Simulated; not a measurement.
Consider FePt3 (interface cell).

Input file:

```
crystal:
  lattice:
    - [3.9120742715, 0.0, 0.0]
    - [0.0, 3.9120742715, 0.0]
    - [0.0, 0.0, 15.648297086]
  atoms:
    - { symbol: Fe, position: [0.0, 0.0, 0.0], spin: 3.66 }
    - { symbol: Pt, position: [0.0, 0.5, 0.125], spin: 0.43 }
    - { symbol: Pt, position: [0.5, 0.0, 0.125], spin: 0.43 }
    - { symbol: Pt, position: [0.5, 0.5, 0.0], spin: 0.43 }
    - { symbol: Fe, position: [0.0, 0.0, 0.25], spin: 3.66 }
    - { symbol: Pt, position: [0.0, 0.5, 0.375], spin: 0.43 }
    - { symbol: Pt, position: [0.5, 0.0, 0.375], spin: 0.43 }
    - { symbol: Pt, position: [0.5, 0.5, 0.25], spin: 0.43 }
    - { symbol: Pt, position: [0.0, 0.0, 0.5], spin: 0.43 }
    - { symbol: Pt, position: [0.0, 0.5, 0.625], spin: 0.43 }
    - { symbol: Fe, position: [0.5, 0.0, 0.625], spin: 3.66 }
    - { symbol: Pt, position: [0.5, 0.5, 0.5], spin: 0.43 }
    - { symbol: Pt, position: [0.0, 0.0, 0.75], spin: 0.43 }
    - { symbol: Pt, position: [0.0, 0.5, 0.875], spin: 0.43 }
    - { symbol: Fe, position: [0.5, 0.0, 0.875], spin: 3.66 }
    - { symbol: Pt, position: [0.5, 0.5, 0.75], spin: 0.43 }
basis:
  ecutwfc: 420
kpoints:
  mp_grid: { grid: [10, 10, 3] }
hamiltonian:
  xc: pbe
scf:
  occupations: { method: gaussian, width: 0.1 }
  lower_state_search: "off"
output:
  forces: true
  stress: true
  eigenvalues: true
  populations: true
  write_density: true
  write_potential: true
  elf: true
  volumetric_format: npy
magnetization:
  spin_polarized: true
relax:
  adjacent_minimum: "off"
  f_tol: 0.02
  max_steps: 45
  cell: { fix: [a, b, alpha, beta, gamma], stress_tol: 0.1 }
```

Launched as:

```sh
dft run input.yaml --threads 4 --pin off --max-ram 11264MiB --backend cpu --events-out ev --progress --plain --runs-dir out
```

The fields are those of the relaxed geometry.

Spin-polarised.

Level of theory: DFT PBE, scalar-relativistic, plane waves, PAW.

Q: Predict the valence pseudo-density, electron localisation function and spin density between the atoms.

A: Fe–Pt (2.70 Å): ρ at the midpoint is about 0.35 e/Å³; the ELF is about 0.35 at the midpoint.
Pt–Pt (2.73 Å): the density is about 0.41 e/Å³ at the midpoint; the ELF is about 0.30 at the midpoint (no shared electron pair shows on this line).
Fe–Pt (2.76 Å): ρ at the midpoint is about 0.3 e/Å³; the ELF is about 0.30 at the midpoint: no localised pair shows between them.
Pt–Pt (2.86 Å): ρ at the midpoint is about 0.32 e/Å³; the ELF is about 0.25 at the midpoint; no localised pair shows between them.
The spin density sits on Fe: +3.3 μB (×2) and +3.1 μB (×2) in one cell of 16 atoms, with smaller moments on Pt (up to +0.36 μB): parallel moments (a ferromagnetic arrangement) in this solution. The cell of the calculation (16 atoms) carries 16.7 μB of net spin moment.

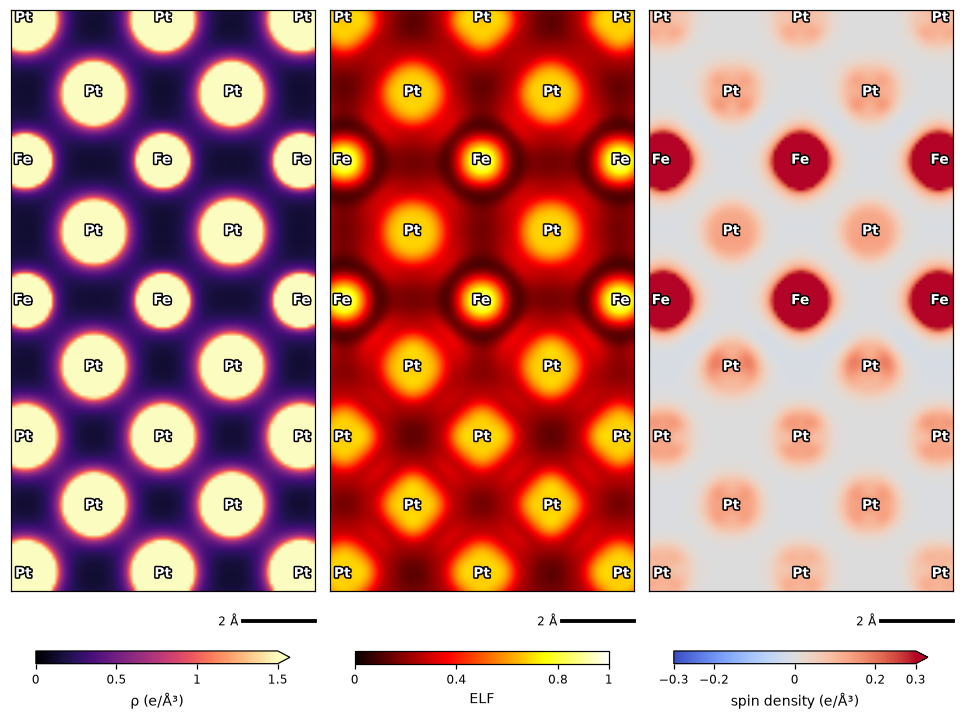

Computed valence pseudo-density, electron localisation function and spin density on the (100) plane of the calculation cell, in this order. 

The PBE cell relaxation behind this (16 atoms in its input) needed 5.2 min on 4 threads of AMD EPYC 9R45 (Zen 5), with a peak memory of 3.9 GiB. The host was shared with other jobs. The program was a development build.
